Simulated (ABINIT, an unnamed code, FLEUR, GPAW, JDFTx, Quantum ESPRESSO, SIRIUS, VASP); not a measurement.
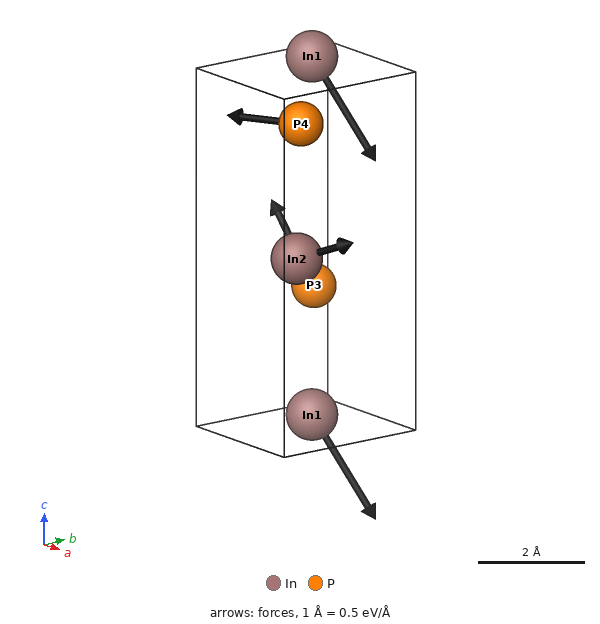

InP (4 atoms) with its atoms moved off their places at random, by some hundredths of an ångström. The arrows are the forces from ABINIT (JTH PAW PBE v2.0). The parent cell is a structure listed in the Materials Project. It needn't be the stable form of this composition.

```
In P
1.0
     4.16811    0.00000    0.00000
    -2.08406    3.60969    0.00000
     0.00000    0.00000    6.83999
In P
2 2
Direct
  0.32242 0.66394 0.01045
  0.66149 0.32268 0.50119
  0.34331 0.66475 0.37255
  0.67453 0.34540 0.87668
```

The same cell was run in eight programs or potential sets. Alike in all runs: functional PBE; k mesh 7 × 7 × 4 on the run's cell of 4 atoms; occupations fermi-dirac, width 0.05 eV; no spin polarisation; no spin-orbit coupling. The table gives the size of the force on each atom, with the net force on the cell removed.

| program | force on In1 (eV/Å) | force on In2 (eV/Å) | force on P3 (eV/Å) | force on P4 (eV/Å) |
| --- | --- | --- | --- | --- |
| ABINIT (JTH PAW PBE v2.0) | 0.935 | 0.417 | 0.722 | 0.544 |
| unnamed code (unnamed-code PAW soft_1) | 0.928 | 0.417 | 0.724 | 0.548 |
| VASP (PBE potentials, release 64 In_d, P) | 0.922 | 0.414 | 0.719 | 0.544 |
| FLEUR (all-electron) | 0.928 | 0.417 | 0.724 | 0.548 |
| JDFTx (PseudoDojo 0.5 standard) | 0.931 | 0.419 | 0.727 | 0.551 |
| Quantum ESPRESSO (SSSP 1.3 efficiency) | 0.934 | 0.420 | 0.729 | 0.552 |
| GPAW (PAW data 1.2.1) | 0.927 | 0.417 | 0.723 | 0.548 |
| SIRIUS (PseudoDojo 0.4.1 standard) | ? | ? | ? | ? |

Q: Estimate the row of SIRIUS (PseudoDojo 0.4.1 standard).

A: 0.931 eV/Å on In1, 0.419 eV/Å on In2, 0.727 eV/Å on P3 and 0.551 eV/Å on P4. The medians of the other rows are 0.928, 0.417, 0.724, 0.548 eV/Å.

Q: How well do the programs agree?

A: The force on In1, the largest, spans 0.922 to 0.935 eV/Å. Against the median force vectors, the rows deviate by 0.002 eV/Å rms as a rule, and ABINIT (JTH PAW PBE v2.0) most, by 0.009 eV/Å. With one functional throughout, the spread comes from potentials, basis sets and numerical settings. Deviations count direction as well as size.

Cost of the runs:

- ABINIT: started by `abinit run.abi > log 2>&1`.
- unnamed code: 13 s of wall time on 1 thread of an Intel Xeon at 2.3 GHz, started by `dft run input.yaml --threads 1 --pin off --max-ram 3584MiB --backend cpu --events-out ev --progress --plain --runs-dir out`.
- VASP: started by `mpirun -np 1 vasp_std > vasp.out`.
- FLEUR: started by `inpgen -f crystal.txt -profile fastHighL; fleur`.
- JDFTx: started by `jdftx -c 1 -i InP.in -o InP.out`.
- Quantum ESPRESSO: started by `OMP_NUM_THREADS=1 pw.x -in pw.in > pw.out`.
- GPAW: started by `OMP_NUM_THREADS=1 python run.py`.

Each time is that of a single run on a host shared with other jobs, which can slow it. A run may also have computed things that aren't shown. The unnamed code was a development build. The version of Quantum ESPRESSO was 7.5.
